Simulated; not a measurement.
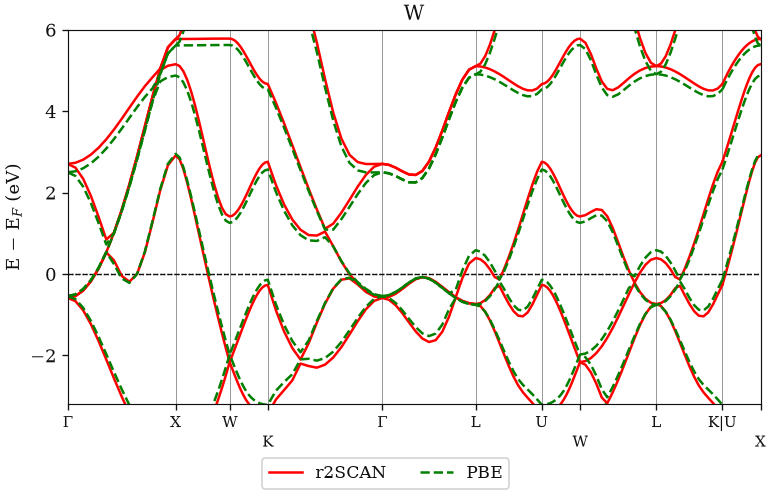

Band structures of fcc W, space group Fm-3m (No. 225), 1 atom in the primitive cell (cubic a = 4.060 Å), by two methods on the same cell. Each is counted from its own Fermi level.

> How do the methods compare?

Both give a metal. Levels within 1 eV of the Fermi level in either run differ by 0.08 eV on average and by 0.19 eV at most (at L). Filled levels 1 to 5 eV under it lie 0.19 eV deeper on average in r2SCAN than in PBE.

Settings. r2SCAN: built-in PAW, no spin polarisation, no spin-orbit coupling, 11×11×11 k mesh, 500 eV cutoff, Fermi-Dirac smearing of 0.05 eV. PBE: built-in PAW, no spin polarisation, no spin-orbit coupling, 11×11×11 k mesh, 420 eV cutoff, Fermi-Dirac smearing of 0.05 eV.

Bands are joined in order of energy. The cell is at −5 GPa in PBE and −9 GPa in r2SCAN. Spin-orbit coupling is left out, which matters for W. The k mesh is thin for a metal, so its Fermi level is uncertain. This isn't the form of W at room conditions, which is bcc. r2SCAN: the PAW data sets were made with another functional.

Wall-clock times: PBE band structure, 1 s on 2 threads of Arm Neoverse V1; r2SCAN band structure, 2.3 s on 2 threads of Arm Neoverse V2. Each time covers all that its run computed. The hosts were shared, and the program was a development build.
